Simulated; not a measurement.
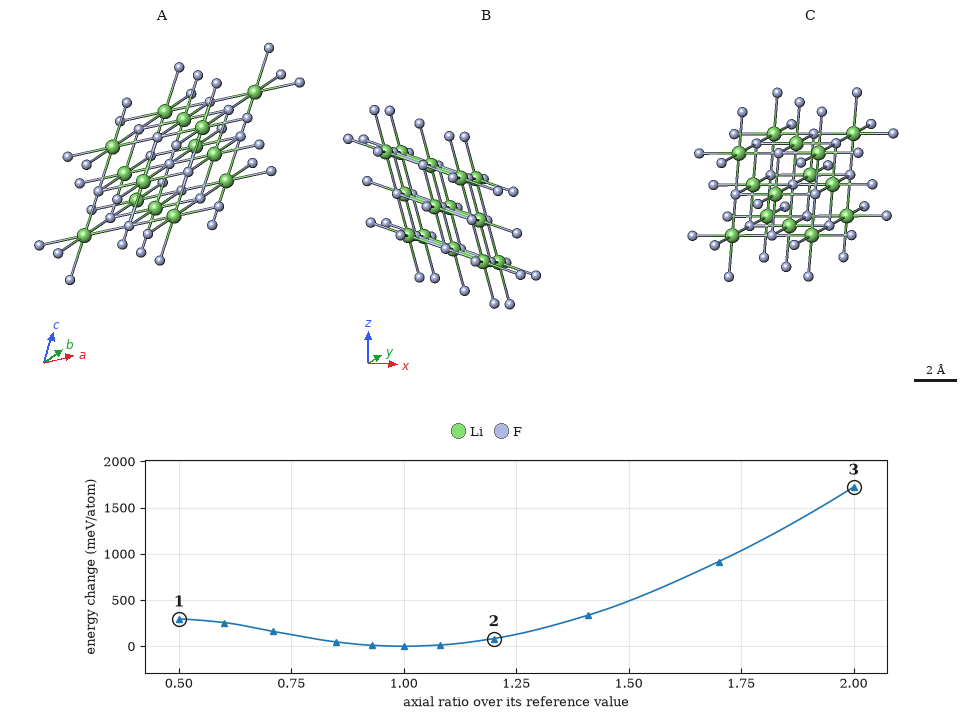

Crystalline LiF (Fm-3m): the ratio of the cell's length along [111] to its lengths across, counted as 1 for the reference, is changed at fixed volume (a trigonal path), with the atoms kept at their fractional coordinates. x, y and z are the Cartesian axes of the input. The frames are shuffled; the numbered points of the plot belong to them. Style: ball-and-stick. Shown: the conventional cell (4 times the calculation's cell), slightly off an axis. Lengths and directions refer to the drawn axes.

The calculation used DFT PBE, scalar-relativistic, plane waves, PAW. Settings: plane-wave cutoff 420 eV; k-point mesh 12 × 12 × 12; occupations gaussian; smearing width 0.05 eV; no spin polarisation. Energies (free energies at the smearing named) are counted from the cell as listed in its source, which wasn't relaxed.

> Which frame belongs to which numbered point?

Point 1 is frame B (the relative ratio 0.50, 296 meV/atom); 2 is frame C (the relative ratio 1.20, 83 meV/atom); 3 is frame A (the relative ratio 2.00, 1722 meV/atom). Of the computed points the lowest is at the relative ratio 1.00, 0 meV/atom. The end points stand at 296 meV/atom (0.50) and 1722 meV/atom (2.00). The unrelaxed reference is under a pressure of 2.1 GPa. The distortion takes the space group from Fm-3m to R-3m, except for Pm-3m at 0.50. At the relative ratio 2.00 the cell of the drawing goes a 4.028 → 4.521 Å, b 4.028 → 4.521 Å, c 4.028 → 4.521 Å, α 90.0° → 60.0°, β 90.0° → 60.0°, γ 90.0° → 60.0°.

Cost: 11 of the runs behind this (PBE single point; inputs of 2 atoms) needed 1 to 2.7 s of wall time each (median 2.3 s), on one thread of Arm Neoverse V1 (where recorded). Launch command of the longest: `dft run input.yaml --threads 1 --pin off --max-ram 1228MiB --backend cpu --events-out ev --progress --plain --runs-dir out`. Some hosts were shared, and the program was a development build.
